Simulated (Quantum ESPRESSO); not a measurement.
# A series of single points on TiAl₃

System: TiAl₃ (I4/mmm, 4 atoms in the cell).
Method: Kohn-Sham DFT of a periodic cell, PBEsol, GBRV 1.5 PBEsol, no spin polarisation (Quantum ESPRESSO 7.5).

The 7 runs differ only in the geometry, by an even scaling of the cell at fixed fractional positions. The structure derives from a Materials Project entry.

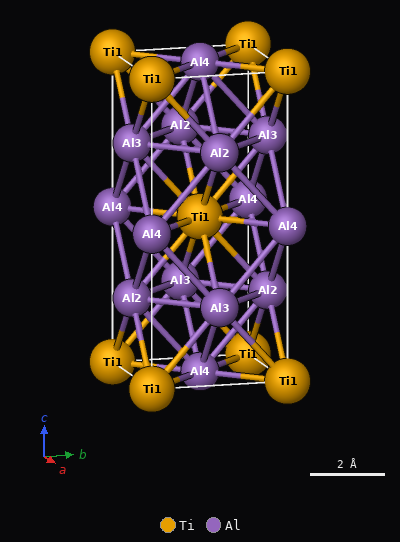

Figure 1. The structure of run 4 (ball-and-stick view of the cell 2 times as large as that of the calculation, set on its symmetry axes, seen slightly off an axis; atoms are numbered from 1 in the order of the input). An atom can appear more than once, as a periodic image.

### Input of run 4
```
&CONTROL
  calculation = 'scf'
  prefix = 'pwscf'
  outdir = './tmp'
  pseudo_dir = './pseudo'
  tstress = .true.
  disk_io = 'nowf'
/
&SYSTEM
  ibrav = 0
  nat = 4
  ntyp = 2
  ecutwfc = 45
  ecutrho = 360
  nbnd = 17
  occupations = 'smearing'
  smearing = 'fd'
  degauss = 0.00367493
/
&ELECTRONS
  conv_thr = 8d-10
  electron_maxstep = 120
  mixing_beta = 0.5
/
ATOMIC_SPECIES
Ti    47.8670 ti_pbesol_v1.4.uspp.F.UPF
Al    26.9815 al_pbesol_v1.uspp.F.UPF
CELL_PARAMETERS angstrom
  -1.9111067713    1.9111067713    4.2806687947
   1.9111067713   -1.9111067713    4.2806687947
   1.9111067713    1.9111067713   -4.2806687947
ATOMIC_POSITIONS crystal
Ti     0.0000000000    0.0000000000    0.0000000000
Al     0.2500000000    0.7500000000    0.5000000000
Al     0.7500000000    0.2500000000    0.5000000000
Al     0.5000000000    0.5000000000    0.0000000000
K_POINTS automatic
10 10 10 0 0 0
```

Command:
```bash
OMP_NUM_THREADS=1 mpirun -n 2 pw.x -nk 2 -in pw.in > pw.out
```

Lattice vectors (Å) and fractional positions of run 4:
```
  -1.911107    1.911107    4.280669
   1.911107   -1.911107    4.280669
   1.911107    1.911107   -4.280669
Ti  0.000000  0.000000  0.000000
Al  0.250000  0.750000  0.500000
Al  0.750000  0.250000  0.500000
Al  0.500000  0.500000  0.000000
```

Run 5 differs from it as follows:
```diff
-  -1.9111067713    1.9111067713    4.2806687947
-   1.9111067713   -1.9111067713    4.2806687947
-   1.9111067713    1.9111067713   -4.2806687947
+  -1.9237634764    1.9237634764    4.3090184209
+   1.9237634764   -1.9237634764    4.3090184209
+   1.9237634764    1.9237634764   -4.3090184209
```

### Results, with one run withheld

```csv
run,volume per atom (Å³),"free energy per atom, from the lowest run given (meV)",pressure (GPa)
1,14.696,17.28,6.96
2,15.009,6.48,4.15
3,15.322,0.88,1.61
4,15.634,0.00,−0.68
5,15.947,?,?
6,16.260,10.59,−4.62
7,16.572,21.28,−6.31
```

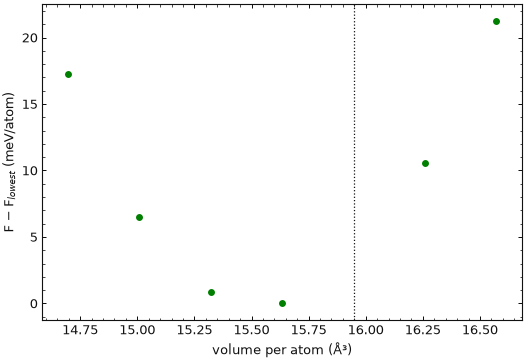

Figure 2. Free energy per atom of the runs given; the dotted line marks run 5.

What should run 5 give?

A cubic polynomial in V^(−2/3) (the Birch–Murnaghan form), fitted to the 6 runs given, misses them by under 0.01 meV per atom. With x = V^(−2/3) − 0.16045 Å⁻², it reads F = −0.19299 − 128.33 x + 4.7222e+05 x² − 81676 x³ (meV per atom). At run 5 it gives 3.36 meV per atom, and the run itself gives 3.37. The slope of the fit gives a pressure −dF/dV of −2.74 GPa there, and the run prints −2.75 GPa. The fit has its minimum at 15.540 Å³ per atom, where V d²F/dV² gives 112 GPa. Cell shape and fractional positions are held, so this is the stiffness under even scaling; the relaxed bulk modulus wasn't computed.

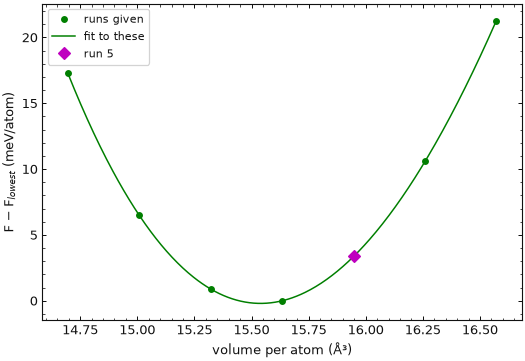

Figure 3. The fit and the withheld run.

### Some lines of the output (run 5)
```
[...]
     total energy              =    -139.22491378 Ry
     total energy              =    -139.21081858 Ry
     total energy              =    -139.25525045 Ry
     total energy              =    -139.25759480 Ry
     total energy              =    -139.25775880 Ry
     total energy              =    -139.25776455 Ry
     total energy              =    -139.25776531 Ry
     total energy              =    -139.25776542 Ry
     total energy              =    -139.25776543 Ry
     the Fermi energy is     9.3638 ev
!    total energy              =    -139.25776543 Ry
     The total energy is F=E-TS. E is the sum of the following terms:
     Computing stress (Cartesian axis) and pressure
          total   stress  (Ry/bohr**3)                   (kbar)     P=      -27.52
```

Notes on the run: negative rho.

Timing: 7 timed runs behind this (PBEsol single point; inputs of 4 atoms) took 87 s to 2.4 min of wall time each (median 2.1 min), on 2 MPI ranks of AMD EPYC 7571. The hosts were shared with other jobs, which can slow a run.
